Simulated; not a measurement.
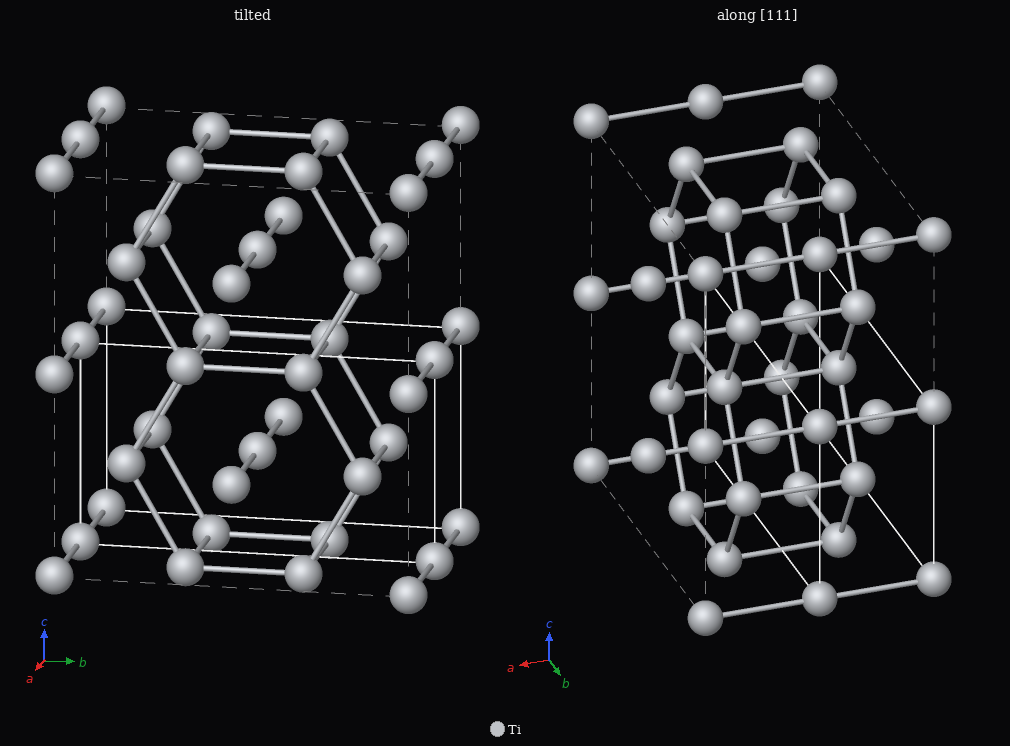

Drawn in the ball-and-stick manner and seen slightly off an axis and along [111]. A 2×1×2 array of cells is drawn; the conventional unit cell has the solid edges. Cell: a = 2.826 Å, b = 7.911 Å, c = 4.567 Å, α = 90.00°, β = 90.00°, γ = 90.00°.

In words:

- The element is titanium.
- Space group: Amm2 (No. 38). Lattice: base-centred orthorhombic.
- The cell holds six atoms.
- Taking every contact within bonding distance, one finds Ti 2 to 5 (mean 4.0). Some metal-metal contacts may not be counted.

The model was built from a structure listed in the Materials Project. Earlier steps of the study may have refined or changed the cell and positions. It was the input of a calculation with the program.

Cost: the RPBE single point behind this (3 atoms in its input) needed 2.7 s (wall time) on one thread (processor not recorded). The program was a development build.
